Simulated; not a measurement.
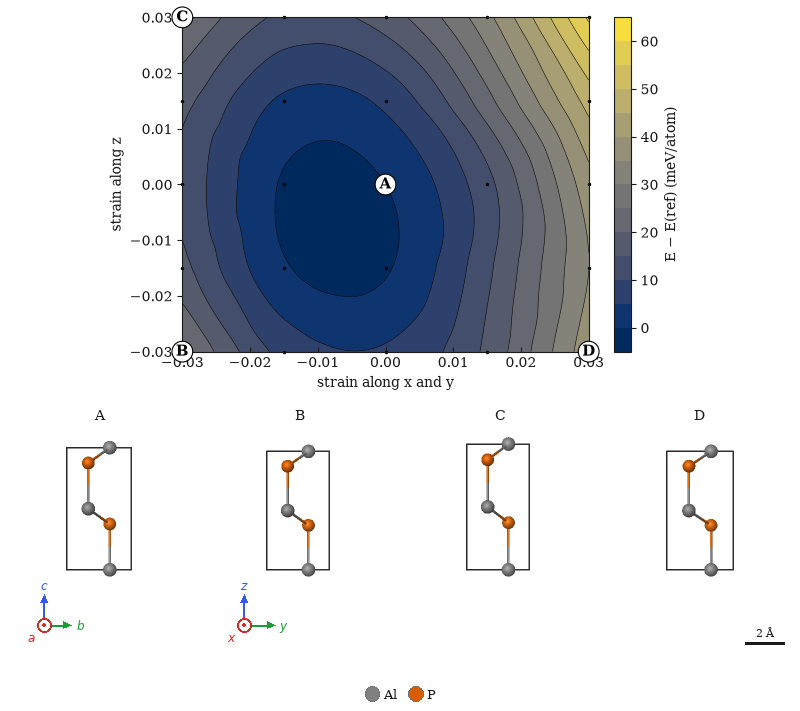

Energy scan for solid AlP (P6_3mc), in which the cell is strained equally along x and y and separately along z, with the atoms kept at their fractional coordinates. x, y and z are the Cartesian axes of the input. The map is interpolated between the computed points (dots). The lettered frames are marked on it. Style: ball-and-stick. Shown: the cell of the calculation, repeated 2 × 1 × 1 with one cell outlined, along the a axis.

Method: DFT LDA, scalar-relativistic, plane waves, PAW. Settings: plane-wave cutoff 420 eV; k-point mesh 9 × 9 × 4; occupations gaussian; smearing width 0.05 eV; no spin polarisation. Energies (free energies at the smearing named) are counted from the cell as listed in its source, which wasn't relaxed.

> What does the map show?

In pairs of (strain along x and y; strain along z): the lowest computed points lie at (−0.015, 0.000), (0.000, −0.015) (−0.5 meV/atom), the highest at (0.030, 0.030) (60.8 meV/atom). The valley is tilted: raising the in-plane strain is made harder by raising the strain along z. Over the ranges scanned the energy rises more along the first axis, the in-plane strain. The pressure runs from −7.9 GPa at (0.030, 0.030) to 7.2 GPa at (−0.030, −0.030). The frames lie at A (0.000, 0.000): 0.0 meV/atom, B (−0.030, −0.030): 26.1 meV/atom, C (−0.030, 0.030): 24.8 meV/atom, D (0.030, −0.030): 38.3 meV/atom.

Timing: 23 of the runs behind this (LDA single point; inputs of 4 atoms) needed 2.9 to 5 s of wall time each (median 3.6 s), on one thread (processor not recorded). The program was a development build.
